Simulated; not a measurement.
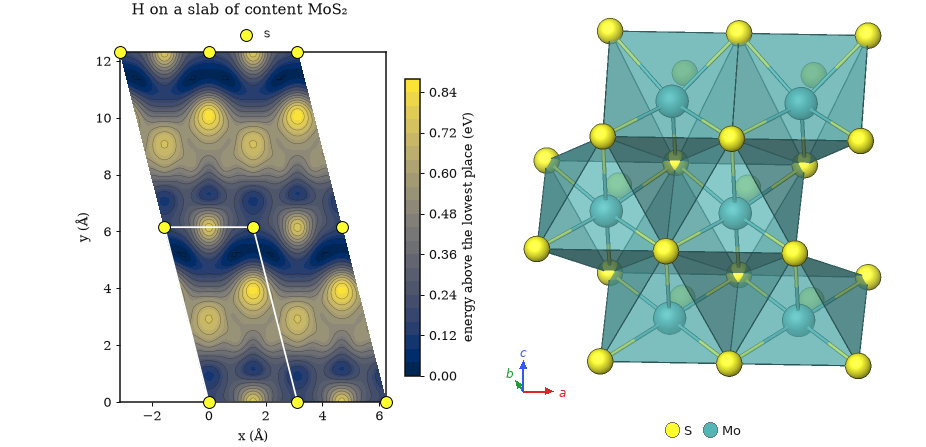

The figure shows the energy of the adatom over the surface cell, seen from above for H on a slab of content MoS₂. The map is interpolated from a 6×6 grid and repeated; circles mark the atoms within 1 Å of the top, the white lines the surface cell, whose origin is the highest atom. The clean slab (repeated in the plane, vacuum cut away) is drawn beside the plot.

Starting cell:
```
CELL_PARAMETERS angstrom
3.12040 0.00000 0.00000
-1.56020 6.15230 0.00000
0.00000 0.00000 23.65980
ATOMIC_POSITIONS crystal
S 0.89272 0.78544 0.35926
Mo 0.53216 0.06431 0.38701
S 0.17159 0.34318 0.41477
S 0.42488 0.84975 0.47225
Mo 0.06343 0.12684 0.49458
S 0.70474 0.40947 0.52730
S 0.96287 0.92574 0.58688
Mo 0.60286 0.20572 0.60610
S 0.17302 0.34604 0.66938
```

How it was computed, with an electronic-structure code: energy and height of an adatom over a grid of places on the top face of the given rigid slab, only its height relaxed, places count in fractions of the surface's own cell from its highest atom, energies count from the lowest place, plane waves with PAW datasets, Γ-centred k mesh. Level: PBEsol, no spin polarisation.

wave cutoff 420 eV; k mesh 10×5×1; occupations Gaussian; smearing width 0.1 eV; boundary dipole corrected; surface cell (1, 1).

Q: Where does the adatom sit lowest, and where highest?

A: The lowest grid place is (0.167, 0.833) in fractions of the surface cell, with the adatom 0.56 Å high, and (0.667, 0.833) is as low within 0.02 eV; the highest is (0.833, 0.667), 0.84 eV above it, at a height of −0.57 Å.

Q: How does the place on top of the highest atom compare?

A: On top of the highest surface atom it lies 0.17 eV above the lowest place.

Note: k mesh lowers the symmetry; no spin polarisation, a magnetic state may lie lower; structure snapped to symmetry; xc potential rough in thin density.

Cost: 22 timed runs behind this (PBEsol relaxation; inputs of 9 to 10 atoms) needed 39 s to 4.9 min of wall time each (median 60 s), on 2 to 4 threads of Intel Xeon Platinum 8259CL (Skylake/Cascade Lake) or Intel Xeon Platinum 8488C (Sapphire Rapids). Launch command of the longest: `dft run input.yaml --threads 4 --pin off --max-ram 10240MiB --backend cpu --events-out ev --progress --plain --runs-dir out`. The hosts were shared, and the program was a development build.
